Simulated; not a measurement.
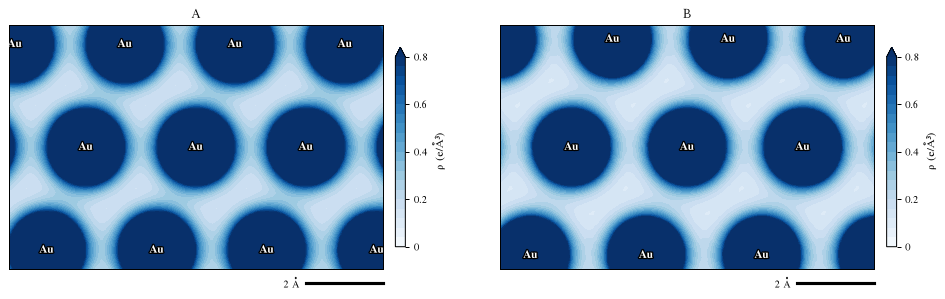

Au. The valence electron density of two cells that differ in size, on the (11̄0) plane of each (indices in the axes of the calculation cell), at one length scale and on one colour scale: B has 20.6 Å³ an atom and A 17.8.

Space group I4/mmm; a cell that goes back to a database of computed crystals (as listed there, or changed since), not necessarily the ambient phase; computed without spin polarisation.

These are results of an electronic-structure code, DFT PBEsol, scalar-relativistic, plane waves, PAW, not measurements.

Question: What does the compression do to the bonding and the properties?

Answer: From the larger cell to the smaller, the shortest Au–Au contact goes from 2.99 to 2.85 Å, and the density at its midpoint from 0.22 to 0.3 e/Å³; the pressure goes from −19 to −6 GPa.

Run times: of two timed runs behind this (PBEsol single point), the shorter took 24 s of wall time and the longer 25 s, on one thread of Intel Xeon at 2.5 GHz (Skylake/Cascade Lake). The hosts were shared, so the times are rough. The program was a development build.
